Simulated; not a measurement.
System: AlNi₃, space group Fm-3m (No. 225).

The given structure:
```
CELL_PARAMETERS angstrom
0.00000 2.80189 2.80189
2.80189 0.00000 2.80189
2.80189 2.80189 0.00000
ATOMIC_POSITIONS crystal
Ni 0.75000 0.75000 0.75000
Ni 0.00000 0.00000 0.00000
Ni 0.25000 0.25000 0.25000
Al 0.50000 0.50000 0.50000
```

Method: plane-wave DFT, collinear spins; energies at scaled volumes of the given cell, shape and fractions fixed, counted from the fit's minimum, third-order Birch-Murnaghan fit. Level: r2SCAN, collinear spin.

k mesh 8×8×8; occupations Fermi–Dirac; smearing width 0.05 eV; potentials built-in PAW; wave cutoff 500 eV; density cutoff 2000 eV.

Describe the result: the energy and pressure against volume. The volume takes the values 10.34, 10.56, 10.78, 11.00, 11.22, 11.44, 11.66 Å³/atom.

A third-order Birch–Murnaghan fit gives V0 = 11.00 Å³/atom, B0 = 201 GPa and B′ = 4.6. The energy is 27.88 meV/atom at volume 10.34 Å³/atom and 22.22 meV/atom at 11.66 Å³/atom; the lowest computed point is at volume 11.00 Å³/atom (0.00 meV/atom). The pressure falls from 14.32 GPa at volume 10.34 Å³/atom to −10.23 GPa at 11.66 Å³/atom, and changes sign near 11.00 Å³/atom.

```json
{"volume (Å³/atom)": "10.34", "energy (meV/atom)": "27.88", "pressure (GPa)": "14.32"}
{"volume (Å³/atom)": "10.56", "energy (meV/atom)": "11.93", "pressure (GPa)": "9.01"}
{"volume (Å³/atom)": "10.78", "energy (meV/atom)": "2.88", "pressure (GPa)": "4.26"}
{"volume (Å³/atom)": "11.00", "energy (meV/atom)": "0.00", "pressure (GPa)": "0.01"}
{"volume (Å³/atom)": "11.22", "energy (meV/atom)": "2.64", "pressure (GPa)": "-3.79"}
{"volume (Å³/atom)": "11.44", "energy (meV/atom)": "10.22", "pressure (GPa)": "-7.19"}
{"volume (Å³/atom)": "11.66", "energy (meV/atom)": "22.22", "pressure (GPa)": "-10.23"}
```

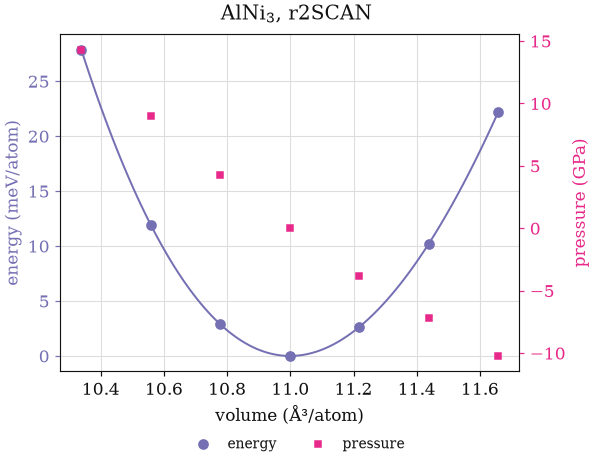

Note: state may lie high.

The r2SCAN equation of state behind this (4 atoms in its input) took 2.4 min of wall time on 2 threads of Arm Neoverse V2. The host was shared, and the program was a development build.
